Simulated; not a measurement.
# Run report: Ga2O3, geometry relaxation (part 4 of 4)

The same run, continued: Ga2O3 (R-3c, 10 atoms in the cell); DFT, PBE, plane waves, PAW, no spin polarisation; cutoff 240 eV, 6×6×6 k-mesh, fixed occupations. The structure derives from an entry of the Crystallography Open Database. The run did not end well. The settings are looser than a standard set-up, so the numbers are not reference values.

Geometry of the input (Å; fractional positions):
```
2.5533  1.4742  4.5272
-2.5533  1.4742  4.5272
0.0000  -2.9483  4.5272
Ga 0.3534  0.3534  0.3534
Ga 0.1466  0.1466  0.1466
Ga 0.6466  0.6466  0.6466
Ga 0.8534  0.8534  0.8534
O  0.5521  0.9479  0.2500
O  0.2500  0.5521  0.9479
O  0.9479  0.2500  0.5521
O  0.4479  0.0521  0.7500
O  0.7500  0.4479  0.0521
O  0.0521  0.7500  0.4479
```

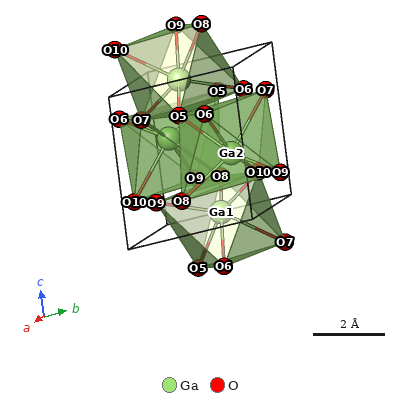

*The geometry at step 46 of the log (polyhedral view of the reduced cell, seen slightly off an axis; polyhedra are completed across the faces of the cell; atoms are numbered from 1 in the order of the input).*

**Trajectory as extended XYZ, continued**
```
10
Lattice="2.5535 1.4742 4.5268 -2.5535 1.4742 4.5268 0.0000 -2.9485 4.5268" Properties=species:S:1:pos:R:3:forces:R:3 step=30 energy=-18518.85552 pressure_GPa=0.06
Ga    0.0000    0.0000    4.7992    0.0000   0.0000   0.0000
Ga    0.0000    0.0000    1.9910    0.0000   0.0000   0.0000
Ga    0.0000    0.0000    8.7811    0.0000   0.0000   0.0000
Ga    0.0000    0.0000   11.5894    0.0000   0.0000   0.0000
O    -1.0108    1.4742    7.9219    0.0000   0.0000   0.0000
O    -0.7713   -1.6125    7.9219    0.0000   0.0000   0.0000
O     1.7821    0.1382    7.9219    0.0000   0.0000   0.0000
O     1.0108   -1.4742    5.6585    0.0000   0.0000   0.0000
O     0.7713    1.6125    5.6585    0.0000   0.0000   0.0000
O    -1.7821   -0.1382    5.6585    0.0000   0.0000   0.0000
10
Lattice="2.5535 1.4743 4.5268 -2.5535 1.4743 4.5268 0.0000 -2.9486 4.5268" Properties=species:S:1:pos:R:3:forces:R:3 step=31 energy=-18518.84894 pressure_GPa=0.00
Ga    0.0000    0.0000    4.7993    0.0000   0.0000   0.0001
Ga    0.0000    0.0000    1.9910    0.0000   0.0000  -0.0001
Ga    0.0000    0.0000    8.7812    0.0000   0.0000  -0.0001
Ga    0.0000    0.0000   11.5895    0.0000   0.0000   0.0001
O    -1.0108    1.4743    7.9219    0.0003   0.0000   0.0000
O    -0.7714   -1.6126    7.9219   -0.0002   0.0003   0.0000
O     1.7822    0.1383    7.9219   -0.0002  -0.0003   0.0000
O     1.0108   -1.4743    5.6585   -0.0003   0.0000   0.0000
O     0.7714    1.6126    5.6585    0.0002  -0.0003   0.0000
O    -1.7822   -0.1383    5.6585    0.0002   0.0003   0.0000
10
Lattice="2.5536 1.4743 4.5266 -2.5536 1.4743 4.5266 0.0000 -2.9486 4.5266" Properties=species:S:1:pos:R:3:forces:R:3 step=33 energy=-18518.87268 pressure_GPa=-0.00
Ga    0.0000    0.0000    4.7991    0.0000   0.0000   0.0001
Ga    0.0000    0.0000    1.9908    0.0000   0.0000  -0.0001
Ga    0.0000    0.0000    8.7807    0.0000   0.0000  -0.0001
Ga    0.0000    0.0000   11.5890    0.0000   0.0000   0.0001
O    -1.0109    1.4743    7.9215   -0.0009   0.0000   0.0000
O    -0.7713   -1.6126    7.9215    0.0004  -0.0008   0.0000
O     1.7822    0.1383    7.9215    0.0004   0.0008   0.0000
O     1.0109   -1.4743    5.6582    0.0009   0.0000   0.0000
O     0.7713    1.6126    5.6582   -0.0004   0.0008   0.0000
O    -1.7822   -0.1383    5.6582   -0.0004  -0.0008   0.0000
10
Lattice="2.5536 1.4743 4.5266 -2.5536 1.4743 4.5266 0.0000 -2.9486 4.5266" Properties=species:S:1:pos:R:3:forces:R:3 step=34 energy=-18518.85893 pressure_GPa=0.04
Ga    0.0000    0.0000    4.7991    0.0000   0.0000  -0.0002
Ga    0.0000    0.0000    1.9908    0.0000   0.0000   0.0002
Ga    0.0000    0.0000    8.7807    0.0000   0.0000   0.0002
Ga    0.0000    0.0000   11.5890    0.0000   0.0000  -0.0002
O    -1.0109    1.4743    7.9215   -0.0010   0.0000   0.0000
O    -0.7713   -1.6126    7.9215    0.0005  -0.0009   0.0000
O     1.7822    0.1383    7.9215    0.0005   0.0009   0.0000
O     1.0109   -1.4743    5.6582    0.0010   0.0000   0.0000
O     0.7713    1.6126    5.6582   -0.0005   0.0009   0.0000
O    -1.7822   -0.1383    5.6582   -0.0005  -0.0009   0.0000
10
Lattice="2.5536 1.4743 4.5266 -2.5536 1.4743 4.5266 0.0000 -2.9487 4.5266" Properties=species:S:1:pos:R:3:forces:R:3 step=36 energy=-18518.86759 pressure_GPa=-0.02
Ga    0.0000    0.0000    4.7991    0.0000   0.0000   0.0004
Ga    0.0000    0.0000    1.9908    0.0000   0.0000  -0.0004
Ga    0.0000    0.0000    8.7807    0.0000   0.0000  -0.0004
Ga    0.0000    0.0000   11.5891    0.0000   0.0000   0.0004
O    -1.0109    1.4743    7.9216    0.0001   0.0000   0.0000
O    -0.7713   -1.6127    7.9216    0.0000   0.0001   0.0000
O     1.7823    0.1383    7.9216    0.0000  -0.0001   0.0000
O     1.0109   -1.4743    5.6583   -0.0001   0.0000   0.0000
O     0.7713    1.6127    5.6583    0.0000  -0.0001   0.0000
O    -1.7823   -0.1383    5.6583    0.0000   0.0001   0.0000
10
Lattice="2.5537 1.4744 4.5264 -2.5537 1.4744 4.5264 0.0000 -2.9487 4.5264" Properties=species:S:1:pos:R:3:forces:R:3 step=37 energy=-18518.87046 pressure_GPa=0.00
Ga    0.0000    0.0000    4.7989    0.0000   0.0000   0.0001
Ga    0.0000    0.0000    1.9906    0.0000   0.0000  -0.0001
Ga    0.0000    0.0000    8.7802    0.0000   0.0000  -0.0001
Ga    0.0000    0.0000   11.5884    0.0000   0.0000   0.0001
O    -1.0110    1.4744    7.9211    0.0001   0.0000   0.0000
O    -0.7713   -1.6127    7.9211    0.0000   0.0001   0.0000
O     1.7823    0.1383    7.9211    0.0000  -0.0001   0.0000
O     1.0110   -1.4744    5.6579   -0.0001   0.0000   0.0000
O     0.7713    1.6127    5.6579    0.0000  -0.0001   0.0000
O    -1.7823   -0.1383    5.6579    0.0000   0.0001   0.0000
10
Lattice="2.5537 1.4744 4.5264 -2.5537 1.4744 4.5264 0.0000 -2.9487 4.5264" Properties=species:S:1:pos:R:3:forces:R:3 step=38 energy=-18518.84257 pressure_GPa=0.11
Ga    0.0000    0.0000    4.7989    0.0000   0.0000   0.0005
Ga    0.0000    0.0000    1.9906    0.0000   0.0000  -0.0005
Ga    0.0000    0.0000    8.7802    0.0000   0.0000  -0.0005
Ga    0.0000    0.0000   11.5884    0.0000   0.0000   0.0005
O    -1.0110    1.4744    7.9211    0.0002   0.0000   0.0000
O    -0.7713   -1.6127    7.9211   -0.0001   0.0002   0.0000
O     1.7823    0.1383    7.9211   -0.0001  -0.0002   0.0000
O     1.0110   -1.4744    5.6579   -0.0002   0.0000   0.0000
O     0.7713    1.6127    5.6579    0.0001  -0.0002   0.0000
O    -1.7823   -0.1383    5.6579    0.0001   0.0002   0.0000
10
Lattice="2.5537 1.4744 4.5269 -2.5537 1.4744 4.5269 0.0000 -2.9487 4.5269" Properties=species:S:1:pos:R:3:forces:R:3 step=40 energy=-18518.87672 pressure_GPa=-0.11
Ga    0.0000    0.0000    4.7994    0.0000   0.0000   0.0014
Ga    0.0000    0.0000    1.9909    0.0000   0.0000  -0.0014
Ga    0.0000    0.0000    8.7813    0.0000   0.0000  -0.0014
Ga    0.0000    0.0000   11.5897    0.0000   0.0000   0.0014
O    -1.0109    1.4744    7.9221   -0.0007   0.0000   0.0000
O    -0.7714   -1.6127    7.9221    0.0003  -0.0006   0.0000
O     1.7823    0.1383    7.9221    0.0003   0.0006   0.0000
O     1.0109   -1.4744    5.6586    0.0007   0.0000   0.0000
O     0.7714    1.6127    5.6586   -0.0003   0.0006   0.0000
O    -1.7823   -0.1383    5.6586   -0.0003  -0.0006   0.0000
10
Lattice="2.5537 1.4744 4.5263 -2.5537 1.4744 4.5263 0.0000 -2.9487 4.5263" Properties=species:S:1:pos:R:3:forces:R:3 step=41 energy=-18518.88996 pressure_GPa=0.00
Ga    0.0000    0.0000    4.7990    0.0000   0.0000   0.0004
Ga    0.0000    0.0000    1.9905    0.0000   0.0000  -0.0004
Ga    0.0000    0.0000    8.7800    0.0000   0.0000  -0.0004
Ga    0.0000    0.0000   11.5884    0.0000   0.0000   0.0004
O    -1.0110    1.4744    7.9210    0.0003   0.0000   0.0000
O    -0.7713   -1.6128    7.9210   -0.0002   0.0003   0.0000
O     1.7824    0.1384    7.9210   -0.0002  -0.0003   0.0000
O     1.0110   -1.4744    5.6579   -0.0003   0.0000   0.0000
O     0.7713    1.6128    5.6579    0.0002  -0.0003   0.0000
O    -1.7824   -0.1384    5.6579    0.0002   0.0003   0.0000
10
Lattice="2.5537 1.4744 4.5268 -2.5537 1.4744 4.5268 0.0000 -2.9487 4.5268" Properties=species:S:1:pos:R:3:forces:R:3 step=43 energy=-18518.82953 pressure_GPa=0.00
Ga    0.0000    0.0000    4.7994    0.0000   0.0000   0.0003
Ga    0.0000    0.0000    1.9909    0.0000   0.0000  -0.0003
Ga    0.0000    0.0000    8.7812    0.0000   0.0000  -0.0003
Ga    0.0000    0.0000   11.5896    0.0000   0.0000   0.0003
O    -1.0110    1.4744    7.9220    0.0001   0.0000   0.0000
O    -0.7714   -1.6127    7.9220   -0.0001   0.0001   0.0000
O     1.7823    0.1383    7.9220   -0.0001  -0.0001   0.0000
O     1.0110   -1.4744    5.6586   -0.0001   0.0000   0.0000
O     0.7714    1.6127    5.6586    0.0001  -0.0001   0.0000
O    -1.7823   -0.1383    5.6586    0.0001   0.0001   0.0000
10
Lattice="2.5537 1.4744 4.5268 -2.5537 1.4744 4.5268 0.0000 -2.9487 4.5268" Properties=species:S:1:pos:R:3:forces:R:3 step=44 energy=-18518.87676 pressure_GPa=-0.10
Ga    0.0000    0.0000    4.7994    0.0000   0.0000   0.0013
Ga    0.0000    0.0000    1.9909    0.0000   0.0000  -0.0013
Ga    0.0000    0.0000    8.7812    0.0000   0.0000  -0.0013
Ga    0.0000    0.0000   11.5896    0.0000   0.0000   0.0013
O    -1.0110    1.4744    7.9220   -0.0005   0.0000   0.0000
O    -0.7714   -1.6127    7.9220    0.0002  -0.0004   0.0000
O     1.7823    0.1383    7.9220    0.0002   0.0004   0.0000
O     1.0110   -1.4744    5.6586    0.0005   0.0000   0.0000
O     0.7714    1.6127    5.6586   -0.0002   0.0004   0.0000
O    -1.7823   -0.1383    5.6586   -0.0002  -0.0004   0.0000
10
Lattice="2.5537 1.4744 4.5263 -2.5537 1.4744 4.5263 0.0000 -2.9487 4.5263" Properties=species:S:1:pos:R:3:forces:R:3 step=46 energy=-18518.84998 pressure_GPa=0.09
Ga    0.0000    0.0000    4.7989    0.0000   0.0000  -0.0005
Ga    0.0000    0.0000    1.9905    0.0000   0.0000   0.0005
Ga    0.0000    0.0000    8.7798    0.0000   0.0000   0.0005
Ga    0.0000    0.0000   11.5883    0.0000   0.0000  -0.0005
O    -1.0111    1.4744    7.9209   -0.0004   0.0000   0.0000
O    -0.7713   -1.6128    7.9209    0.0002  -0.0003   0.0000
O     1.7824    0.1384    7.9209    0.0002   0.0003   0.0000
O     1.0111   -1.4744    5.6578    0.0004   0.0000   0.0000
O     0.7713    1.6128    5.6578   -0.0002   0.0003   0.0000
O    -1.7824   -0.1384    5.6578   -0.0002  -0.0003   0.0000
10
Lattice="2.5536 1.4743 4.5268 -2.5536 1.4743 4.5268 0.0000 -2.9487 4.5268" Properties=species:S:1:pos:R:3:forces:R:3 step=47 energy=-18518.83963 pressure_GPa=0.00
Ga    0.0000    0.0000    4.7994    0.0000   0.0000   0.0000
Ga    0.0000    0.0000    1.9908    0.0000   0.0000   0.0000
Ga    0.0000    0.0000    8.7811    0.0000   0.0000   0.0000
Ga    0.0000    0.0000   11.5897    0.0000   0.0000   0.0000
O    -1.0110    1.4743    7.9220   -0.0001   0.0000   0.0000
O    -0.7713   -1.6128    7.9220    0.0000  -0.0001   0.0000
O     1.7823    0.1384    7.9220    0.0000   0.0001   0.0000
O     1.0110   -1.4743    5.6586    0.0001   0.0000   0.0000
O     0.7713    1.6128    5.6586    0.0000   0.0001   0.0000
O    -1.7823   -0.1384    5.6586    0.0000  -0.0001   0.0000
10
Lattice="2.5536 1.4743 4.5268 -2.5536 1.4743 4.5268 0.0000 -2.9487 4.5268" Properties=species:S:1:pos:R:3:forces:R:3 step=48 energy=-18518.87315 pressure_GPa=-0.08
Ga    0.0000    0.0000    4.7994    0.0000   0.0000   0.0007
Ga    0.0000    0.0000    1.9908    0.0000   0.0000  -0.0007
Ga    0.0000    0.0000    8.7811    0.0000   0.0000  -0.0007
Ga    0.0000    0.0000   11.5897    0.0000   0.0000   0.0007
O    -1.0110    1.4743    7.9220    0.0009   0.0000   0.0000
O    -0.7713   -1.6128    7.9220   -0.0004   0.0008   0.0000
O     1.7823    0.1384    7.9220   -0.0004  -0.0008   0.0000
O     1.0110   -1.4743    5.6586   -0.0009   0.0000   0.0000
O     0.7713    1.6128    5.6586    0.0004  -0.0008   0.0000
O    -1.7823   -0.1384    5.6586    0.0004   0.0008   0.0000
10
Lattice="2.5537 1.4744 4.5263 -2.5537 1.4744 4.5263 0.0000 -2.9487 4.5263" Properties=species:S:1:pos:R:3:forces:R:3 step=50 energy=-18518.84225 pressure_GPa=0.11
Ga    0.0000    0.0000    4.7990    0.0000   0.0000  -0.0007
Ga    0.0000    0.0000    1.9905    0.0000   0.0000   0.0007
Ga    0.0000    0.0000    8.7801    0.0000   0.0000   0.0007
Ga    0.0000    0.0000   11.5885    0.0000   0.0000  -0.0007
O    -1.0110    1.4744    7.9211    0.0004   0.0000   0.0000
O    -0.7713   -1.6127    7.9211   -0.0002   0.0004   0.0000
O     1.7823    0.1384    7.9211   -0.0002  -0.0004   0.0000
O     1.0110   -1.4744    5.6579   -0.0004   0.0000   0.0000
O     0.7713    1.6127    5.6579    0.0002  -0.0004   0.0000
O    -1.7823   -0.1384    5.6579    0.0002   0.0004   0.0000
10
Lattice="2.5537 1.4744 4.5269 -2.5537 1.4744 4.5269 0.0000 -2.9487 4.5269" Properties=species:S:1:pos:R:3:forces:R:3 step=51 energy=-18518.82885 pressure_GPa=-0.00
Ga    0.0000    0.0000    4.7994    0.0000   0.0000   0.0001
Ga    0.0000    0.0000    1.9909    0.0000   0.0000  -0.0001
Ga    0.0000    0.0000    8.7812    0.0000   0.0000  -0.0001
Ga    0.0000    0.0000   11.5897    0.0000   0.0000   0.0001
O    -1.0110    1.4744    7.9220    0.0001   0.0000   0.0000
O    -0.7713   -1.6127    7.9220   -0.0001   0.0001   0.0000
O     1.7823    0.1383    7.9220   -0.0001  -0.0001   0.0000
O     1.0110   -1.4744    5.6586   -0.0001   0.0000   0.0000
O     0.7713    1.6127    5.6586    0.0001  -0.0001   0.0000
O    -1.7823   -0.1383    5.6586    0.0001   0.0001   0.0000
10
Lattice="2.5537 1.4744 4.5263 -2.5537 1.4744 4.5263 0.0000 -2.9487 4.5263" Properties=species:S:1:pos:R:3:forces:R:3 step=53 energy=-18518.88934 pressure_GPa=0.00
Ga    0.0000    0.0000    4.7989    0.0000   0.0000   0.0003
Ga    0.0000    0.0000    1.9905    0.0000   0.0000  -0.0003
Ga    0.0000    0.0000    8.7799    0.0000   0.0000  -0.0003
Ga    0.0000    0.0000   11.5884    0.0000   0.0000   0.0003
O    -1.0110    1.4744    7.9210   -0.0002   0.0000   0.0000
O    -0.7713   -1.6128    7.9210    0.0001  -0.0001   0.0000
O     1.7824    0.1384    7.9210    0.0001   0.0001   0.0000
O     1.0110   -1.4744    5.6579    0.0002   0.0000   0.0000
O     0.7713    1.6128    5.6579   -0.0001   0.0001   0.0000
O    -1.7824   -0.1384    5.6579   -0.0001  -0.0001   0.0000
10
Lattice="2.5537 1.4744 4.5263 -2.5537 1.4744 4.5263 0.0000 -2.9487 4.5263" Properties=species:S:1:pos:R:3:forces:R:3 step=54 energy=-18518.84215 pressure_GPa=0.11
Ga    0.0000    0.0000    4.7989    0.0000   0.0000  -0.0007
Ga    0.0000    0.0000    1.9905    0.0000   0.0000   0.0007
Ga    0.0000    0.0000    8.7799    0.0000   0.0000   0.0007
Ga    0.0000    0.0000   11.5884    0.0000   0.0000  -0.0007
O    -1.0110    1.4744    7.9210    0.0004   0.0000   0.0000
O    -0.7713   -1.6128    7.9210   -0.0002   0.0004   0.0000
O     1.7824    0.1384    7.9210   -0.0002  -0.0004   0.0000
O     1.0110   -1.4744    5.6579   -0.0004   0.0000   0.0000
O     0.7713    1.6128    5.6579    0.0002  -0.0004   0.0000
O    -1.7824   -0.1384    5.6579    0.0002   0.0004   0.0000
10
Lattice="2.5537 1.4744 4.5268 -2.5537 1.4744 4.5268 0.0000 -2.9487 4.5268" Properties=species:S:1:pos:R:3:forces:R:3 step=56 energy=-18518.88348 pressure_GPa=-0.13
Ga    0.0000    0.0000    4.7994    0.0000   0.0000   0.0013
Ga    0.0000    0.0000    1.9909    0.0000   0.0000  -0.0013
Ga    0.0000    0.0000    8.7811    0.0000   0.0000  -0.0013
Ga    0.0000    0.0000   11.5896    0.0000   0.0000   0.0013
O    -1.0110    1.4744    7.9219   -0.0019   0.0000   0.0000
O    -0.7714   -1.6127    7.9219    0.0010  -0.0017   0.0000
O     1.7823    0.1383    7.9219    0.0010   0.0017   0.0000
O     1.0110   -1.4744    5.6585    0.0019   0.0000   0.0000
O     0.7714    1.6127    5.6585   -0.0010   0.0017   0.0000
O    -1.7823   -0.1383    5.6585   -0.0010  -0.0017   0.0000
10
Lattice="2.5536 1.4743 4.5263 -2.5536 1.4743 4.5263 0.0000 -2.9487 4.5263" Properties=species:S:1:pos:R:3:forces:R:3 step=57 energy=-18518.89946 pressure_GPa=0.00
Ga    0.0000    0.0000    4.7990    0.0000   0.0000   0.0002
Ga    0.0000    0.0000    1.9904    0.0000   0.0000  -0.0002
Ga    0.0000    0.0000    8.7798    0.0000   0.0000  -0.0002
Ga    0.0000    0.0000   11.5884    0.0000   0.0000   0.0002
O    -1.0111    1.4743    7.9210    0.0000   0.0000   0.0000
O    -0.7713   -1.6128    7.9210    0.0000   0.0000   0.0000
O     1.7824    0.1385    7.9210    0.0000   0.0000   0.0000
O     1.0111   -1.4743    5.6578    0.0000   0.0000   0.0000
O     0.7713    1.6128    5.6578    0.0000   0.0000   0.0000
O    -1.7824   -0.1385    5.6578    0.0000   0.0000   0.0000
10
Lattice="2.5537 1.4744 4.5268 -2.5537 1.4744 4.5268 0.0000 -2.9487 4.5268" Properties=species:S:1:pos:R:3:forces:R:3 step=59 energy=-18518.83143 pressure_GPa=-0.00
Ga    0.0000    0.0000    4.7994    0.0000   0.0000   0.0000
Ga    0.0000    0.0000    1.9909    0.0000   0.0000   0.0000
Ga    0.0000    0.0000    8.7811    0.0000   0.0000   0.0000
Ga    0.0000    0.0000   11.5896    0.0000   0.0000   0.0000
O    -1.0110    1.4744    7.9219    0.0001   0.0000   0.0000
O    -0.7713   -1.6127    7.9219   -0.0001   0.0001   0.0000
O     1.7823    0.1384    7.9219   -0.0001  -0.0001   0.0000
O     1.0110   -1.4744    5.6585   -0.0001   0.0000   0.0000
O     0.7713    1.6127    5.6585    0.0001  -0.0001   0.0000
O    -1.7823   -0.1384    5.6585    0.0001   0.0001   0.0000
10
Lattice="2.5537 1.4744 4.5268 -2.5537 1.4744 4.5268 0.0000 -2.9487 4.5268" Properties=species:S:1:pos:R:3:forces:R:3 step=60 energy=-18518.87225 pressure_GPa=-0.08
Ga    0.0000    0.0000    4.7994    0.0000   0.0000   0.0008
Ga    0.0000    0.0000    1.9909    0.0000   0.0000  -0.0008
Ga    0.0000    0.0000    8.7811    0.0000   0.0000  -0.0008
Ga    0.0000    0.0000   11.5896    0.0000   0.0000   0.0008
O    -1.0110    1.4744    7.9219   -0.0002   0.0000   0.0000
O    -0.7713   -1.6127    7.9219    0.0001  -0.0002   0.0000
O     1.7823    0.1384    7.9219    0.0001   0.0002   0.0000
O     1.0110   -1.4744    5.6585    0.0002   0.0000   0.0000
O     0.7713    1.6127    5.6585   -0.0001   0.0002   0.0000
O    -1.7823   -0.1384    5.6585   -0.0001  -0.0002   0.0000
```

**What the run reported**

| quantity | value |
| --- | --- |
| outcome | not converged |
| space group (tolerance 0.01 Å) | R-3c (167) |
| final cell | a = 5.402 Å, b = 5.402 Å, c = 5.402 Å, α = 56.42°, β = 56.42°, γ = 56.42° |
| hardware | 1 thread of Arm Neoverse V2, 24 GiB of memory available, shared host |
| wall time | 4.4 min |
| peak memory | 0.35 GiB |

**What went wrong**

Settings noted for this run: cell and atoms relaxed tightly for response. The run did not converge: “variable-cell relaxation did not converge after 60 `relax_step` rows, as none of its last 24 fresh-basis SCF(s) at a relaxed cell met both thresholds with a finite energy …” Its last values aren't those of a finished run. The program warns: the cutoff is below the recommended one.
